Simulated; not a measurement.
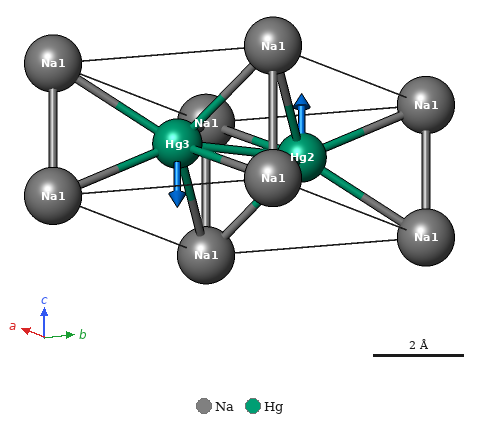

The lowest optical mode of crystalline NaHg₂, space group P6/mmm (No. 191), at the zone centre. The blue arrows give the relative displacements of the atoms. Style: ball-and-stick. Shown: the cell of the calculation, from a free direction.

All numbers below come from DFT PBEsol, scalar-relativistic, plane waves, PAW. Settings: plane-wave cutoff 420 eV; k-point mesh 12 × 12 × 14; occupations fermi dirac; smearing width 0.15 eV; no spin polarisation.

The frequencies depend somewhat on the k-mesh and the smearing.

**Is the structure stable against all modes at this point?**

Yes: this softest mode has a real frequency, and so have all others here. That speaks for this wave vector alone: the rest of the zone isn't judged here. This is the B₁g mode at 30 cm⁻¹, the lowest optical level, silent by symmetry (neither infrared- nor Raman-active). The Na atoms stay at rest; all motion is along c; atoms of one kind move against one another, with no net shift of their sublattice.

Cost: a run of the PBEsol phonon calculation behind this took 5.1 min (wall time) on one thread of Arm Neoverse V1, with a peak memory of 1.7 GiB. The host was shared with other jobs. The program was a development build.
